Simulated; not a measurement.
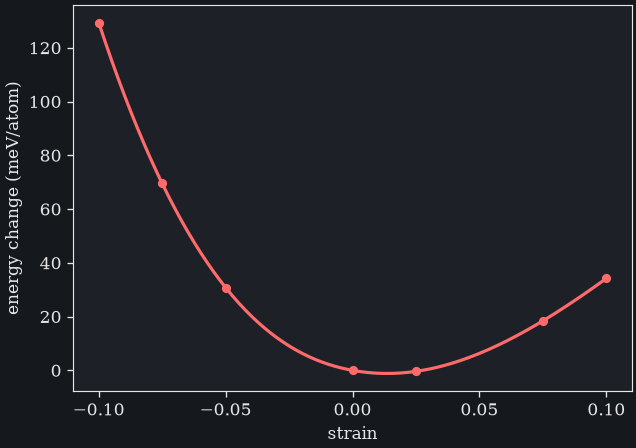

Plotted: energy change against strain for Ge, space group I4_1/amd (No. 141).

Structure:
```yaml
crystal:
  lattice:
    - [-2.57449, 2.57449, 1.39741]
    - [2.57449, -2.57449, 1.39741]
    - [2.57449, 2.57449, -1.39741]
  atoms:
    - { symbol: Ge, position: [0.25000, 0.75000, 0.50000] }
    - { symbol: Ge, position: [0.50000, 0.50000, 0.00000] }
```

Calculation: homogeneous strain of a crystal along one Voigt pattern with engineering shear, fractional coordinates fixed, by plane-wave density functional theory with PAW datasets, free energies less that of the undisturbed cell, pressure positive in compression; scalar-relativistic. Level: r2SCAN, no spin polarisation.

```csv
setting,value
wave cutoff,500 eV
k mesh,20×20×20
occupations,Gaussian
smearing width,0.15 eV
k shift,"(0, 0, 0) (mesh steps)"
start,as given
strain pattern,"(0, 0, 1, 0, 0, 0) (xx yy zz yz xz xy with engineering shear)"
```

From this curve and the settings, what does the calculation give for the tensile stress summed over the strain pattern and pressure at the same points?

The tensile stress summed over the strain pattern rises from −24.9 GPa at strain −0.100 to 6.0 GPa at 0.100, and changes sign near 0.014. The pressure falls from 12.9 GPa at strain −0.100 to −4.9 GPa at 0.100, and changes sign near 0.008.

```csv
strain,tensile stress summed over the strain pattern (GPa),pressure (GPa)
-0.100,-24.9,12.9
-0.075,-16.7,8.7
-0.050,-10.3,5.4
0.000,-1.5,0.6
0.025,1.2,-1.2
0.075,4.9,-3.9
0.100,6.0,-4.9
```

Limits of the calculation: reference crystal is not relaxed.

Run times: 6 of the runs behind this (r2SCAN single point; inputs of 2 atoms) took 19 to 24 s of wall time each (median 21 s), on one thread of Intel Xeon 6975P-C (Granite Rapids). Launch command: `dft run input.yaml --threads 1 --pin off --max-ram 2560MiB --backend cpu --events-out ev --progress --plain --runs-dir out`. The hosts were shared, so the times are rough. The program was a development build.
